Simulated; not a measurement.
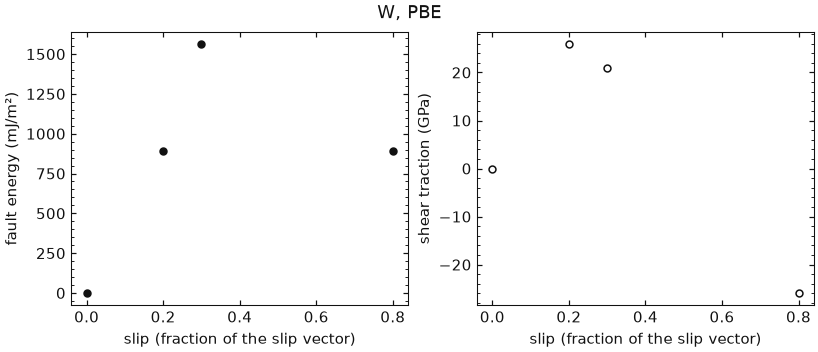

The plot gives the computed fault energy and shear traction against slip for W, space group Im-3m (No. 229).

Starting cell:
```
CELL_PARAMETERS angstrom
-1.59178 1.59178 -1.59178
-1.59178 -1.59178 1.59178
0.00000 6.36712 6.36712
ATOMIC_POSITIONS crystal
W 0.00000 0.00000 0.87500
W 0.50000 0.50000 0.12500
W 0.00000 0.00000 0.37500
W 0.50000 0.50000 0.62500
```

How it was computed, with an electronic-structure code: rigid slide of a crystal across a plane by tilting cell vector c, one fault a cell, unrelaxed, by plane-wave density functional theory with PAW datasets, free energies less that of the undisturbed cell; scalar-relativistic. Level: PBE, no spin polarisation.

wave cutoff 420 eV; k mesh 22×22×7; occupations Gaussian; smearing width 0.15 eV; k shift (0, 0, 0) (mesh steps); start relaxed; height of the cut 0 (fraction of cell vector c); slip vector (1, 0) (multiples of cell vectors a and b).

The points at slip 0.6 and 0.8 follow from computed ones by symmetry.

The points at slip 0.1, 0.4 and 0.6 are left out of the plot. What values does the calculation give there?

| slip (fraction of the slip vector) | fault energy (mJ/m²) | shear traction (GPa) |
| --- | --- | --- |
| 0.1 | 259.0 | 17.91 |
| 0.4 | 1994.5 | 10.04 |
| 0.6 | 1994.5 | −10.04 |

Timing: 5 of the runs behind this (PBE single point; inputs of 4 atoms) needed 24 to 82 s of wall time each (median 61 s), on 2 threads of AMD EPYC 7R32 (Zen 2). Launch command: `dft run input.yaml --threads 2 --pin off --max-ram 5120MiB --backend cpu --events-out ev --progress --plain --runs-dir out`. The hosts were shared, and the program was a development build.
